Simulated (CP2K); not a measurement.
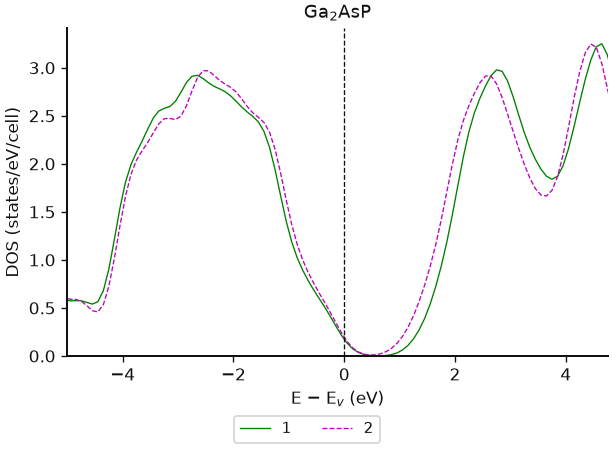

Total densities of states of Ga2AsP, space group R3m, 4 atoms in the primitive cell (a = 3.930 Å, c = 19.252 Å (hexagonal axes)), by two methods on the same cell. The DOS curves are built from the levels of the k mesh with Gaussians 0.55 eV wide, which also blur the band edges; ripples of that width can come from the mesh. Each is counted from its own valence-band top.

**Which curve is which? The methods: TB-mBJ, LDA.**

1 is TB-mBJ; 2 is LDA. TB-mBJ gives a gap of 1.14 eV and LDA gives a gap of 0.77 eV.

Settings. TB-mBJ: POTENTIAL_UZH As GTH-PBE-q5, Ga GTH-PBE-q13, P GTH-PBE-q5; TZVP-MOLOPT-PBE-GTH basis, no spin polarisation, no spin-orbit coupling, 8×8×8 k mesh, Fermi-Dirac smearing of 0.026 eV (CP2K 2026.2). LDA: GTH_POTENTIALS As GTH-PADE-q5, Ga GTH-PADE-q13, P GTH-PADE-q5; TZVP-MOLOPT-PBE-GTH basis, no spin polarisation, no spin-orbit coupling, 8×8×8 k mesh, Fermi-Dirac smearing of 0.01 eV (CP2K 2026.2).

Gaps are the smallest over all k points computed. The basis of atomic orbitals isn't converged, which shifts gaps and empty levels. Spin-orbit coupling is left out, which matters for As. The cell comes from a database of computed structures, and whether it is the stable form of this composition wasn't checked. TB-mBJ: this is a model potential without an energy functional, so only levels have meaning. TB-mBJ: the potentials were made for another functional. TB-mBJ: with pseudopotentials the parameter c of TB-mBJ lacks the core density, which can leave the gap too small. LDA, GGA and most meta-GGA functionals understate gaps.

Wall-clock times with 4 atoms in the input: LDA band structure, 41 s; TB-mBJ band structure, 1.7 min. They ran on 4 MPI ranks of Arm Neoverse V1. Launch command: `OMP_NUM_THREADS=1 mpirun -n 4 cp2k.psmp -i ga2asp_bands.inp -o ga2asp_bands.out`. This isn't a like-for-like benchmark. The hosts were shared, so the times are rough.
